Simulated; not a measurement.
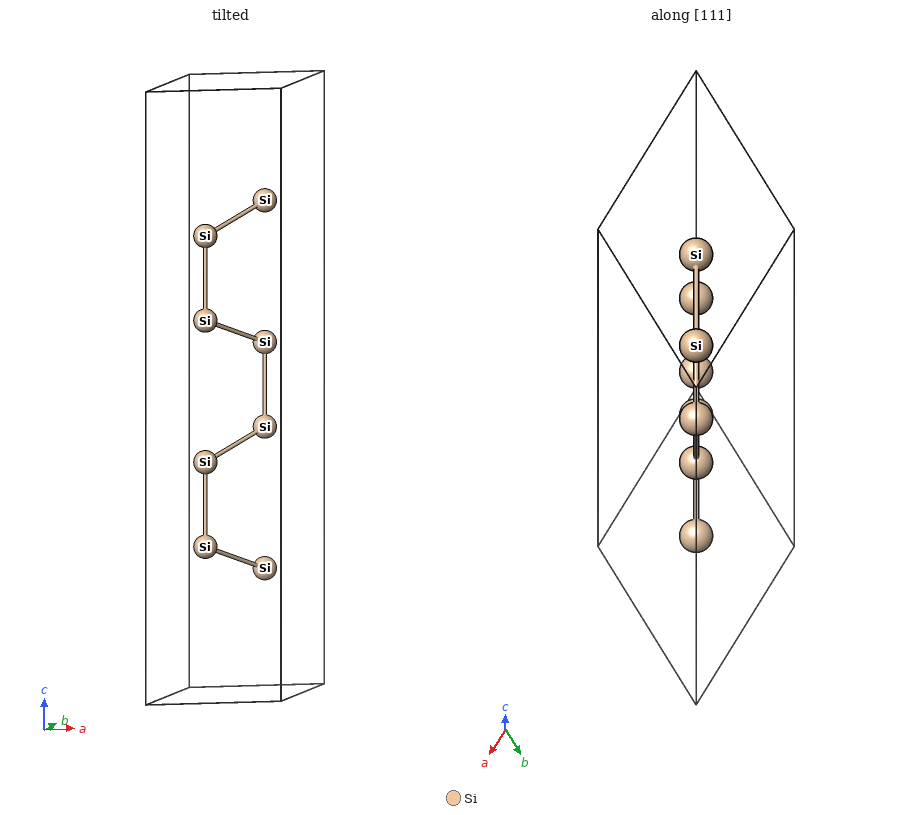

Drawn in the ball-and-stick manner and seen slightly off an axis and along [111]. The frame is the simulation cell; atoms at its boundary are shown with their periodic copies. Cell: a = 3.832 Å, b = 3.832 Å, c = 17.184 Å, α = 90.00°, β = 90.00°, γ = 60.00°.

Summary of the structure:

- The element is silicon.
- The cell holds eight atoms.
- Counting contacts within bonding distance, the coordination numbers are Si 3 to 4 (mean 3.8).
- The contacts within bonding distance build Si layers parallel to (001).

Its origin is a structure listed in the Materials Project. The crystal was then opened or pressed together across a cut. An electronic-structure calculation with the program was run on it.

At this level of theory the run's own cell isn't at rest (forces up to 0.9 eV/Å), so its distances can differ from those at equilibrium, the more so the softer the solid.

The r2SCAN single point behind this (8 atoms in its input) took 3.3 s of wall time on 2 threads of AMD EPYC 9R45 (Zen 5), with a peak memory of 0.9 GiB. The host was shared, and the program was a development build.
